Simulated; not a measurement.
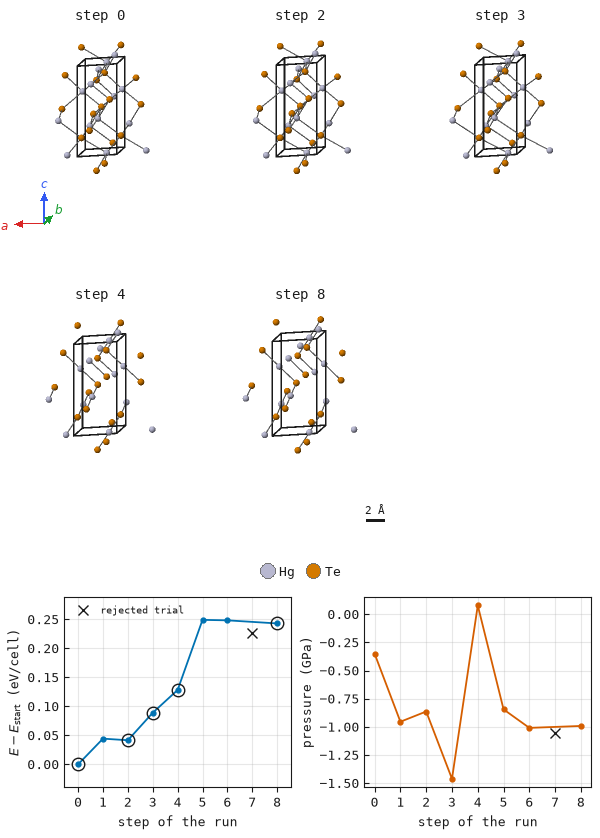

Frames of a relaxation of crystalline HgTe (set up in P3_121), marked on the history of the run. Style: ball-and-stick. Shown: the cell of the calculation, from a free direction.

Case: relaxed at -1 GPa.

The calculation used an electronic-structure code, DFT PBE, scalar-relativistic, plane waves, PAW. Set-up: plane-wave cutoff 420 eV; k-point mesh 12 × 12 × 4; occupations gaussian; smearing width 0.02 eV; target pressure -1 GPa; no spin polarisation; cell and atoms relaxed; force threshold 0.008 eV/Å; at most 50 steps.

**What happens along the run?**

The run was cut off at its time limit before the relaxation converged, so the last structure is only a point on the way. The energy rises by 0.243 eV per cell of the calculation in 7 accepted moves (8 points after the start). With the target pressure of -1 GPa, the enthalpy E + pV changes by −0.177 eV per cell of the calculation. Largest force component: 0.064 eV/Å at the start, 0.0039 eV/Å at the end. The pressure goes from −0.35 to −0.99 GPa. The line search rejected the trial step at point 7 of the run, counted from 0. The largest moves relative to the cell, 0.59 Å, are those of Hg atoms. Largest moves by element: Hg 0.59 Å, Te 0.47 Å. The drawn cell changes as follows: a = b 4.741 → 5.353 Å (+12.9 %), c 10.450 → 10.912 Å (+4.4 %); the volume changes by +33.1 %. Near-neighbour distances that change, for instance: Hg–Te 3.367 → 4.207 Å, Hg–Te 2.750 → 2.686 Å. Among the angles between lasting bonds that change: Te–Hg–Te 167.7° → 178.7°, Hg–Te–Hg 104.8° → 100.0°. The space group stays P3_121 (No. 152). The run took 11 min on 1 thread of Intel(R) Xeon(R) Platinum 8259CL CPU @ 2.50GHz (Skylake/Cascade Lake), with other jobs on the host, peak memory 1 GiB. From step 0 to 2: Te atoms move most (0.11 Å), volume +7.1 %, energy +41.6 meV per cell of the calculation. From step 2 to 3: Hg atoms move most (0.21 Å), volume +6.2 %, energy +47.4 meV per cell of the calculation. From step 3 to 4: Hg atoms move most (0.21 Å), volume +6.0 %, energy +39.3 meV per cell of the calculation. From step 4 to 8: Te atoms move most (0.11 Å), volume +10.5 %, energy +0.115 eV per cell of the calculation.
